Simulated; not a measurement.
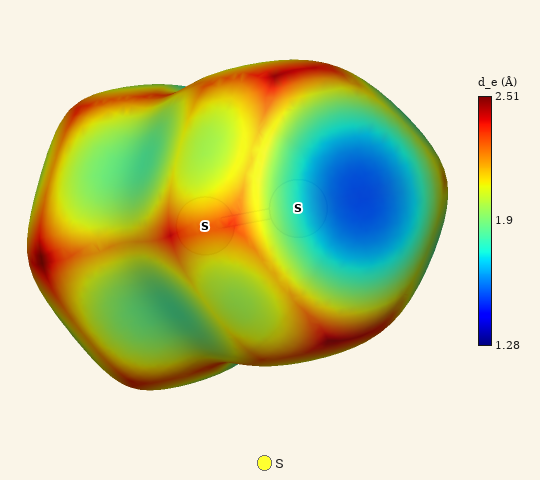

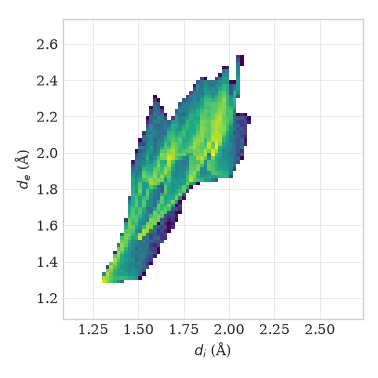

Hirshfeld surface computed for one S₂ unit (covalently bonded non-metal atoms) in HfS3 (P2_1/m, No. 11), coloured by d_e. The second picture is its fingerprint plot, coloured by area on a logarithmic scale (dark little, yellow much).

The surface is where the fragment's share of the procrystal density (the sum of the densities of spherically averaged neutral Hartree-Fock atoms) equals one half. d_i and d_e are the distances from the surface to the nearest nucleus inside and outside. From Rb on the atoms have core potentials, so only their outer electrons count.

Source of the atomic positions: the end point of a relaxation with the program, DFT, r2SCAN+rVV10, plane waves, PAW.

```cif
data_structure
_symmetry_space_group_name_H-M 'P2_1/m'
_symmetry_Int_Tables_number 11
_cell_length_a 5.1036
_cell_length_b 3.5972
_cell_length_c 8.9846
_cell_angle_alpha 90.000
_cell_angle_beta 97.435
_cell_angle_gamma 90.000
_cell_volume 163.56
loop_
_atom_site_label
_atom_site_type_symbol
_atom_site_symmetry_multiplicity
_atom_site_Wyckoff_symbol
_atom_site_fract_x
_atom_site_fract_y
_atom_site_fract_z
_atom_site_occupancy
Hf1 Hf 2 e 0.28505 0.75000 0.65473 1
S1 S 2 e 0.87675 0.75000 0.16991 1
S2 S 2 e 0.23768 0.25000 0.44668 1
S3 S 2 e 0.53020 0.25000 0.82764 1
```

Q: What is the shortest distance from the fragment to an atom outside it?

A: S–Hf, 2.59 Å.

Q: How is the surface shared among contacts (nearest atom inside ··· nearest atom outside)?

A: S···S 72 %, S···Hf 28 %. The surface faces 18 neighbours with more than 2 % of its area each: 16 S + 2 Hf.

Q: Give the size and shape of the surface.

A: It encloses about 37.7 Å³, has an area of about 60 Å² and a globularity of 0.91 (1 for a sphere).

Q: Where does the fingerprint reach closest to the origin?

A: The smallest d_i + d_e is about 2.6 Å, which belongs to the shortest contact, S···Hf at 2.59 Å; d_e runs from 1.28 to 2.51 Å.

Cost: the r2SCAN+rVV10 relaxation behind this (8 atoms in its input) needed 2.1 min of wall time on 4 threads of Arm Neoverse V1, with a peak memory of 1.3 GiB. The command was `dft run input.yaml --threads 4 --pin off --max-ram 5529MiB --backend cpu --events-out ev --progress --plain --runs-dir out`. The host was shared, and the program was a development build.
